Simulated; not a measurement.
Cell and atoms:

Space group I4/mmm (No. 139). a = 2.648 Å, b = 2.648 Å, c = 3.158 Å, α = 90.00°, β = 90.00°, γ = 90.00°
| atom | site | symmetry | x | y | z |
| --- | --- | --- | --- | --- | --- |
| Cu | 2a | 4/mmm | 0.0000 | 0.0000 | 0.0000 |

Say what kind of structure these coordinates give.

The element is copper. Within 0.01 Å the space group is I4/mmm (No. 139), body-centred tetragonal. The cell holds two atoms.

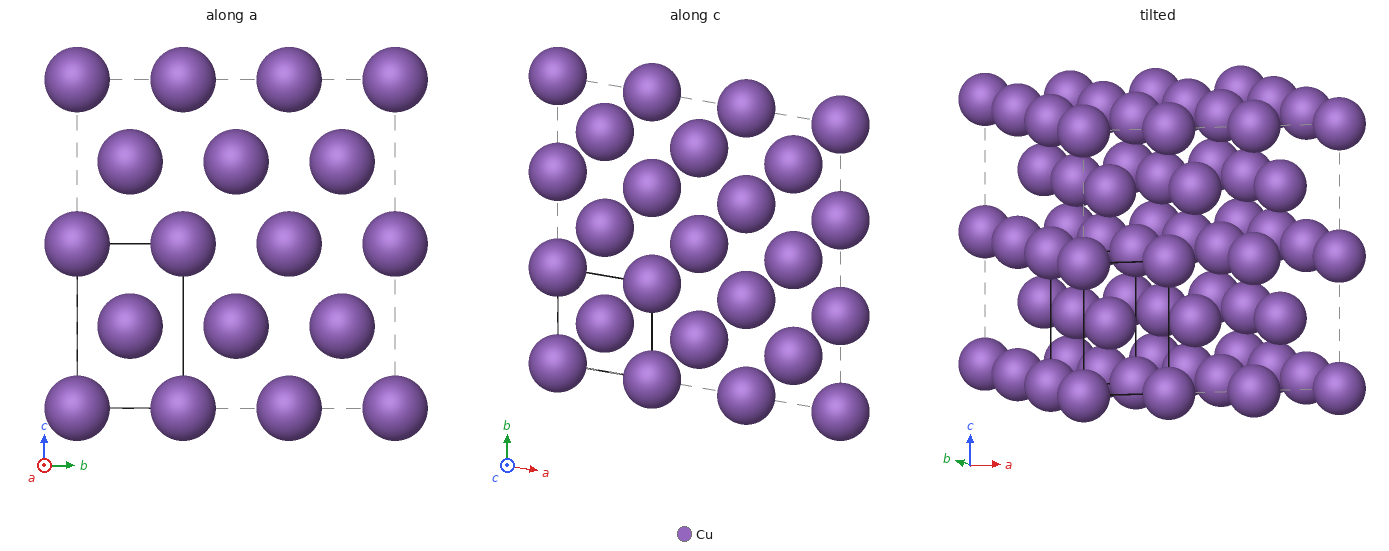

The crystal in a spheres-only representation, seen along the a axis, along the c axis and slightly off an axis. The unit cell (solid box) is repeated to 3×3×2 cells. Colours: copper purple.

It goes back to a structure based on an entry of the Materials Project. The cell was then strained or its atoms displaced on purpose. It went into a calculation with the program.

The LDA single point behind this (2 atoms in its input) took 3.8 s (wall time) on 4 threads of Arm Neoverse V2, with a peak memory of 0.46 GiB. The host was shared, so the time is rough. The program was a development build.
